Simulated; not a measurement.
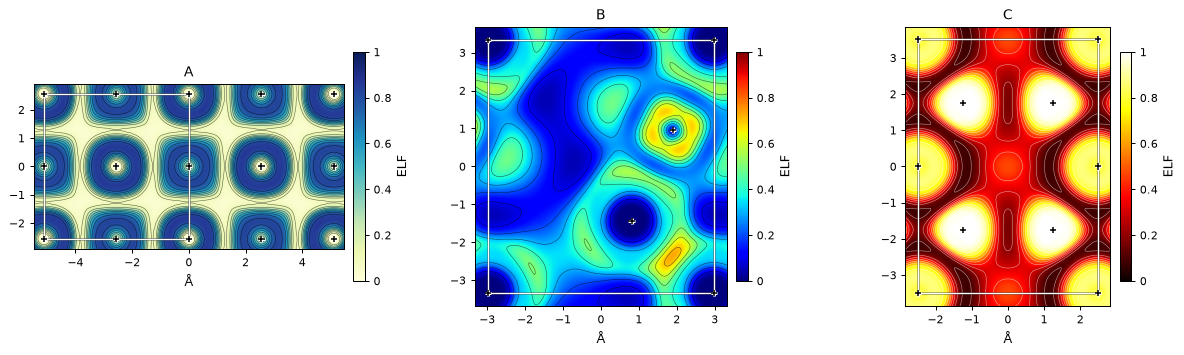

The electron localisation function of 3 systems, each on a plane through atoms (crosses mark nuclei in the plane).

These are results of DFT PBEsol, scalar-relativistic, plane waves, PAW, not measurements.

System 1: Sb2Ru, the (001) plane of the conventional cell. Space group Pnnm; computed without spin polarisation.

```xyz
6
Lattice="5.9570 0.0000 0.0000 0.0000 6.6633 0.0000 0.0000 0.0000 3.1760" Properties=species:S:1:pos:R:3 pbc="T T T"
Sb    1.0853    2.3811    0.0000
Sb    4.8718    4.2821    0.0000
Sb    4.0638    0.9505    1.5880
Sb    1.8933    5.7127    1.5880
Ru    0.0000    0.0000    0.0000
Ru    2.9785    3.3316    1.5880
```

System 2: SrO, the (001) plane of the conventional cell. Space group Fm-3m.

```cif
data_structure
_symmetry_space_group_name_H-M 'P 1'
_symmetry_Int_Tables_number 1
_cell_length_a 5.1224
_cell_length_b 5.1224
_cell_length_c 5.1224
_cell_angle_alpha 90.000
_cell_angle_beta 90.000
_cell_angle_gamma 90.000
_cell_volume 134.41
loop_
_atom_site_label
_atom_site_type_symbol
_atom_site_fract_x
_atom_site_fract_y
_atom_site_fract_z
_atom_site_occupancy
Sr1 Sr 0.50000 0.00000 0.00000 1
Sr2 Sr 0.00000 0.50000 0.00000 1
Sr3 Sr 0.00000 0.00000 0.50000 1
Sr4 Sr 0.50000 0.50000 0.50000 1
O1 O 0.00000 0.00000 0.00000 1
O2 O 0.50000 0.50000 0.00000 1
O3 O 0.50000 0.00000 0.50000 1
O4 O 0.00000 0.50000 0.50000 1
```

System 3: LuH2, the (110) plane of the conventional cell. Space group Fm-3m; computed without spin polarisation.

Match each panel to its system.

Panel A is system 2, SrO: the plane holds Sr and O. Sr–O (2.56 Å): the ELF is about 0.10 at the midpoint; an ionic contact with no shared pair. Panel B is system 1, Sb2Ru: the plane holds Sb and Ru. Sb–Ru (2.62 Å): the ELF is about 0.45 at the midpoint. Panel C is system 3, LuH2: the plane holds Lu and H. Lu–H (2.15 Å): the ELF climbs to about 1 towards the hydrogen.

Timing: 3 timed runs behind this (PBEsol cell relaxation; inputs of 2 to 6 atoms) took 4.7 s to 1.8 min of wall time each, on 1 to 4 threads of various AMD EPYC, Arm Neoverse and Intel Xeon processors. Launch command of the longest: `dft run input.yaml --threads 4 --pin off --max-ram 10240MiB --backend cpu --events-out ev --progress --plain --runs-dir out`. The hosts were shared with other jobs. The program was a development build.
